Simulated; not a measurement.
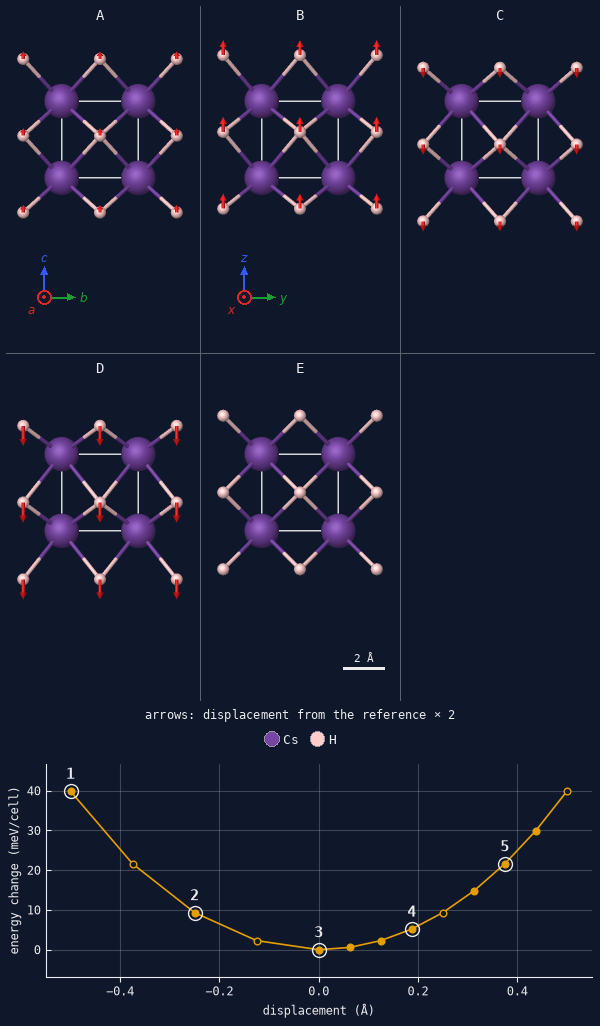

A scan of solid CsH (Pm-3m): the whole H sublattice is shifted rigidly, along Cartesian [0 0 1], all else fixed. The frames are shuffled; the numbered points of the plot belong to them. Hollow markers are points alike by symmetry, not computed again. A ball-and-stick model of the cell of the calculation, repeated 2 × 1 × 1 with one cell outlined, seen along the a axis. Red arrows: displacements from the reference.

Level of theory: DFT LDA, scalar-relativistic, plane waves, PAW. Settings: plane-wave cutoff 420 eV; k-point mesh 8 × 8 × 8; occupations gaussian; smearing width 0.05 eV; no spin polarisation. Energies (free energies at the smearing named) are counted from the cell as listed in its source, which wasn't relaxed.

Which frame belongs to which numbered point?

Answer. Point 1 is frame D (the displacement −0.50 Å, 39.9 meV/cell); 2 is frame C (the displacement −0.25 Å, 9.3 meV/cell); 3 is frame E (the displacement 0.00 Å, 0.0 meV/cell); 4 is frame A (the displacement 0.1875 Å, 5.2 meV/cell); 5 is frame B (the displacement 0.375 Å, 21.6 meV/cell). The lowest computed point lies at the displacement 0.00 Å (0.0 meV/cell). A fit over the points gives a curvature at zero of about 0.29 eV/Å² per cell. The well is symmetric. At the highest point the shortest interatomic distance is 3.05 Å, against 3.31 Å in the reference. The distortion takes the space group from Pm-3m to P4mm.

Time and hardware: 8 of the runs behind this (LDA single point; inputs of 2 atoms) took 2.2 to 6.4 s of wall time each (median 6.3 s), on one thread (processor not recorded). The program was a development build.
